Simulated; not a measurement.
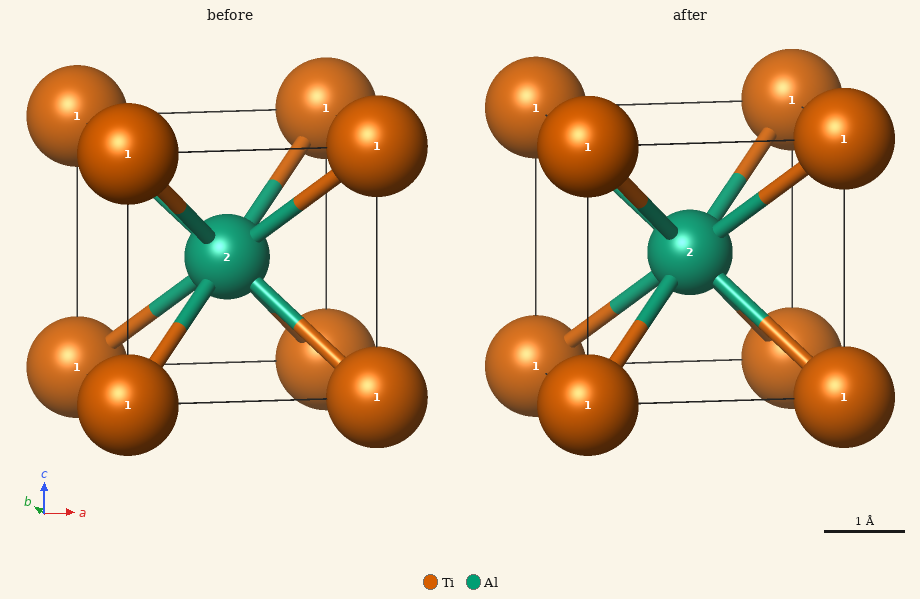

Left: a symmetric starting cell of TiAl. Right: the same structure after one change, at the same scale. A ball-and-stick model of the cell of the calculation, seen slightly off an axis.

All numbers below come from DFT PBE, scalar-relativistic, plane waves, PAW. Settings: plane-wave cutoff 420 eV; k-point mesh 14 × 14 × 14; occupations gaussian; smearing width 0.1 eV; no spin polarisation.

> What was changed?

All lengths are scaled by +2.9 % (volume +9.0 %), the atoms keeping their fractional coordinates. No relaxation follows. The starting cell wasn't computed here and needn't be at equilibrium, so the pressure needn't be due to the change alone.

> How do the computed properties respond?

The pressure is −7.5 GPa (not all of it need come from the change, since the unchanged cell can be under pressure at this level too). All forces vanish by symmetry. Among the bonded contacts that change: Al–Ti 2.753 → 2.833 Å. The space group stays Pm-3m (No. 221).

Timing: the PBE single point behind this (2 atoms in its input) took 2.3 s on one thread (processor not recorded). Command: `dft run input.yaml --threads 1 --pin off --max-ram 1331MiB --backend cpu --events-out ev --progress --plain --runs-dir out`. The program was a development build.
